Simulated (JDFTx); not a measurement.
## Run report: NaBi, band-structure run

System: NaBi (P4/mmm, 2 atoms in the cell).
Method: Kohn-Sham DFT of a periodic cell, BLYP, PseudoDojo-SR-PBE-0.5-standard + PseudoDojo-SR-PBE-0.4.1-standard, no spin polarisation (JDFTx 1.7.0 (patched build)).

The structure derives from a Materials Project entry.

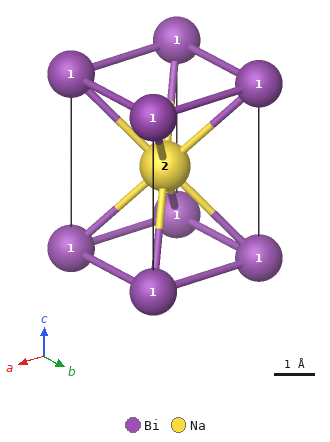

Figure 1. The structure (ball-and-stick view of the cell of the calculation, seen at an oblique angle; atoms are numbered from 1 in the order of the input). Near neighbours in the crystal (not all of them lie inside the picture): Bi has 4 Bi at 3.41 Å and 8 Na at 3.42 Å; Na has 8 Bi at 3.42 Å and 4 Na at 3.41 Å.

**Input**
```
include NaBi.lattice
coords-type Lattice
include NaBi.ionpos

ion-species pseudo/Bi.upf
ion-species pseudo/Na.upf
elec-cutoff 44 352
elec-ex-corr gga-x-b88 gga-c-lyp
elec-smearing Fermi 0.0018374661
elec-n-bands 18
electronic-minimize nIterations 30 energyDiffThreshold 1e-06
davidson-band-ratio 1.3
forces-output-coords Cartesian
include path.kpoints
symmetries none
fix-electron-density run.$VAR

dump-name bands.$VAR
dump End Ecomponents EigStats BandEigs Kpoints Forces
```

**File NaBi.lattice**
```
lattice \
    6.4349022404     0.0000000000     0.0000000000 \
    0.0000000000     6.4349022404     0.0000000000 \
    0.0000000000     0.0000000000     9.1975590024
```

**File NaBi.ionpos**
```
ion Bi     0.0000000000     0.0000000000     0.0000000000 1
ion Na     0.5000000000     0.5000000000     0.5000000000 1
```

**File path.kpoints**
```
kpoint +0.0000000000 +0.0000000000 +0.0000000000 0.020000000000
kpoint +0.0000000000 +0.1000000000 +0.0000000000 0.020000000000
kpoint +0.0000000000 +0.2000000000 +0.0000000000 0.020000000000
kpoint +0.0000000000 +0.3000000000 +0.0000000000 0.020000000000
kpoint +0.0000000000 +0.4000000000 +0.0000000000 0.020000000000
kpoint +0.0000000000 +0.5000000000 +0.0000000000 0.020000000000
kpoint +0.1000000000 +0.5000000000 +0.0000000000 0.020000000000
kpoint +0.2000000000 +0.5000000000 +0.0000000000 0.020000000000
kpoint +0.3000000000 +0.5000000000 +0.0000000000 0.020000000000
kpoint +0.4000000000 +0.5000000000 +0.0000000000 0.020000000000
kpoint +0.5000000000 +0.5000000000 +0.0000000000 0.020000000000
kpoint +0.4285714286 +0.4285714286 +0.0000000000 0.020000000000
kpoint +0.3571428571 +0.3571428571 +0.0000000000 0.020000000000
kpoint +0.2857142857 +0.2857142857 +0.0000000000 0.020000000000
kpoint +0.2142857143 +0.2142857143 +0.0000000000 0.020000000000
kpoint +0.1428571429 +0.1428571429 +0.0000000000 0.020000000000
kpoint +0.0714285714 +0.0714285714 +0.0000000000 0.020000000000
kpoint +0.0000000000 +0.0000000000 +0.0000000000 0.020000000000
kpoint +0.0000000000 +0.0000000000 +0.1666666667 0.020000000000
kpoint +0.0000000000 +0.0000000000 +0.3333333333 0.020000000000
kpoint +0.0000000000 +0.0000000000 +0.5000000000 0.020000000000
kpoint +0.0000000000 +0.1000000000 +0.5000000000 0.020000000000
kpoint +0.0000000000 +0.2000000000 +0.5000000000 0.020000000000
kpoint +0.0000000000 +0.3000000000 +0.5000000000 0.020000000000
kpoint +0.0000000000 +0.4000000000 +0.5000000000 0.020000000000
kpoint +0.0000000000 +0.5000000000 +0.5000000000 0.020000000000
kpoint +0.0833333333 +0.5000000000 +0.5000000000 0.020000000000
kpoint +0.1666666667 +0.5000000000 +0.5000000000 0.020000000000
kpoint +0.2500000000 +0.5000000000 +0.5000000000 0.020000000000
kpoint +0.3333333333 +0.5000000000 +0.5000000000 0.020000000000
kpoint +0.4166666667 +0.5000000000 +0.5000000000 0.020000000000
kpoint +0.5000000000 +0.5000000000 +0.5000000000 0.020000000000
kpoint +0.4444444444 +0.4444444444 +0.5000000000 0.020000000000
kpoint +0.3888888889 +0.3888888889 +0.5000000000 0.020000000000
kpoint +0.3333333333 +0.3333333333 +0.5000000000 0.020000000000
kpoint +0.2777777778 +0.2777777778 +0.5000000000 0.020000000000
kpoint +0.2222222222 +0.2222222222 +0.5000000000 0.020000000000
kpoint +0.1666666667 +0.1666666667 +0.5000000000 0.020000000000
kpoint +0.1111111111 +0.1111111111 +0.5000000000 0.020000000000
kpoint +0.0555555556 +0.0555555556 +0.5000000000 0.020000000000
kpoint +0.0000000000 +0.0000000000 +0.5000000000 0.020000000000
kpoint +0.0000000000 +0.5000000000 +0.0000000000 0.020000000000
kpoint +0.0000000000 +0.5000000000 +0.1250000000 0.020000000000
kpoint +0.0000000000 +0.5000000000 +0.2500000000 0.020000000000
kpoint +0.0000000000 +0.5000000000 +0.3750000000 0.020000000000
kpoint +0.0000000000 +0.5000000000 +0.5000000000 0.020000000000
kpoint +0.5000000000 +0.5000000000 +0.0000000000 0.020000000000
kpoint +0.5000000000 +0.5000000000 +0.1666666667 0.020000000000
kpoint +0.5000000000 +0.5000000000 +0.3333333333 0.020000000000
kpoint +0.5000000000 +0.5000000000 +0.5000000000 0.020000000000
```

Run on 1 thread of Arm Neoverse V1, 24 GiB of memory available, shared host.

Launch command:
```bash
jdftx -c 1 -i bands.in -o bands.out
```

**What the program printed**
```
*************** JDFTx 1.7.0 (patched build) ***************

Input parsed successfully to the following command list (including defaults):
[... the input with its defaults ...]

---------- Initializing the Grid ----------
R =
[       6.4349            0            0  ]
[            0       6.4349            0  ]
[            0            0      9.19756  ]
unit cell volume = 380.852
G =
[   0.976423          0          0  ]
[          0   0.976423          0  ]
[          0          0   0.683136  ]
Minimum fftbox size, Smin = [  56  56  80  ]
Chosen fftbox size, S = [  56  56  80  ]

---------- Initializing tighter grid for wavefunction operations ----------
R =
[       6.4349            0            0  ]
[            0       6.4349            0  ]
[            0            0      9.19756  ]
unit cell volume = 380.852
G =
[   0.976423          0          0  ]
[          0   0.976423          0  ]
[          0          0   0.683136  ]
Minimum fftbox size, Smin = [  40  40  56  ]
Chosen fftbox size, S = [  40  40  56  ]

---------- Exchange Correlation functional ----------
Initialized LibXC exchange functional 'Becke 88'
Initialized LibXC correlation functional 'Lee, Yang & Parr'

---------- Setting up pseudopotentials ----------
Width of ionic core gaussian charges (only for fluid interactions / plotting) set to 0

Reading pseudopotential file 'pseudo/Bi.upf':
  'Bi' pseudopotential, 'PBE' functional
  Generated using ONCVPSP code by D. R. Hamann
  15 valence electrons, 3 orbitals, 6 projectors, 1001 radial grid points, with lMax = 2
    5D    l: 2   occupation: 10.0   eigenvalue: -0.995255
    6S    l: 0   occupation:  2.0   eigenvalue: -0.532019
    6P    l: 1   occupation:  3.0   eigenvalue: -0.167981
  Core radius for overlap checks: 2.36 bohrs.

Reading pseudopotential file 'pseudo/Na.upf':
  'Na' pseudopotential, 'PBE' functional
  Generated using ONCVPSP code by D. R. Hamann
  9 valence electrons, 3 orbitals, 4 projectors, 1001 radial grid points, with lMax = 1
    2S    l: 0   occupation:  2.0   eigenvalue: -2.085640
    2P    l: 1   occupation:  6.0   eigenvalue: -1.053708
    3S    l: 0   occupation:  1.0   eigenvalue: -0.100838
  Core radius for overlap checks: 1.48 bohrs.

Initialized 2 species with 2 total atoms.

Folded 50 k-points by 1x1x1 to 50 k-points.

---------- Setting up k-points, bands, fillings ----------
No reducable k-points.
Computing the number of bands and number of electrons
Calculating initial fillings.
nElectrons:  24.000000   nBands: 18   nStates: 50

----- Setting up reduced wavefunction bases (one per k-point) -----
average nbasis = 5309.880 , ideal nbasis = 5309.205

---------- Setting up ewald sum ----------
Optimum gaussian width for ewald sums = 2.576265 bohr.
Real space sum over 1089 unit cells with max indices [  5  5  4  ]
Reciprocal space sum over 1815 terms with max indices [  5  5  7  ]

---------- Allocating electronic variables ----------
Reading n from file 'run.n' ... done
Initializing wave functions:  linear combination of atomic orbitals
Note: number of bands (18) exceeds available atomic orbitals (14)

----------- Band structure minimization -------------
Minimization will be done independently for each quantum number.

---- Minimization of quantum number:     0  [ +0.0000000 +0.0000000 +0.0000000 ]  0.040000000 ----
BandDavidson: Iter:   0  Eband: -0.061328169245325
BandDavidson: Iter:   1  Eband: -0.086497824018086  dEband: -2.516965e-02
BandDavidson: Iter:   2  Eband: -0.090117044148057  dEband: -3.619220e-03
BandDavidson: Iter:   3  Eband: -0.090633892324473  dEband: -5.168482e-04
[... 632 lines of inner loops ...]
BandDavidson: Iter:   7  Eband: -0.114203410433868  dEband: -2.093169e-06
BandDavidson: Iter:   8  Eband: -0.114204069547148  dEband: -6.591133e-07
BandDavidson: Converged (dEband<1.000000e-06)
	FillingsUpdate:  mu: +0.317140305  nElectrons: 24.000000
WARNING: these k-points are no uniform mesh, so that mu and the fillings of partly filled bands are only those of these points: take mu from the calculation that made the density or potential.

Dumping 'bands.eigStats' ...
	eMin: -1.642994 at state 17 ( [ +0.000000 +0.000000 +0.000000 ] spin 0 )
	HOMO: +0.315740 at state 15 ( [ +0.142857 +0.142857 +0.000000 ] spin 0 )
	mu  : +0.317140
	LUMO: +0.319832 at state 28 ( [ +0.250000 +0.500000 +0.500000 ] spin 0 )
	eMax: +0.757444 at state 3 ( [ +0.000000 +0.300000 +0.000000 ] spin 0 )
	HOMO-LUMO gap: +0.004091
	Optical gap  : +0.026250 at state 15 ( [ +0.142857 +0.142857 +0.000000 ] spin 0 )
Done!
```

**Results in brief**

- outcome: converged
- space group (tolerance 0.01 Å): P4/mmm (123)
- electrons treated: 24
- Fermi energy of the self-consistent step: 8.180 eV
- gap on the band path: 0.00 eV
- wall time: 37 s
- peak memory: 0.15 GiB

**Notes**

Spin–orbit coupling is left out, which matters for Bi.
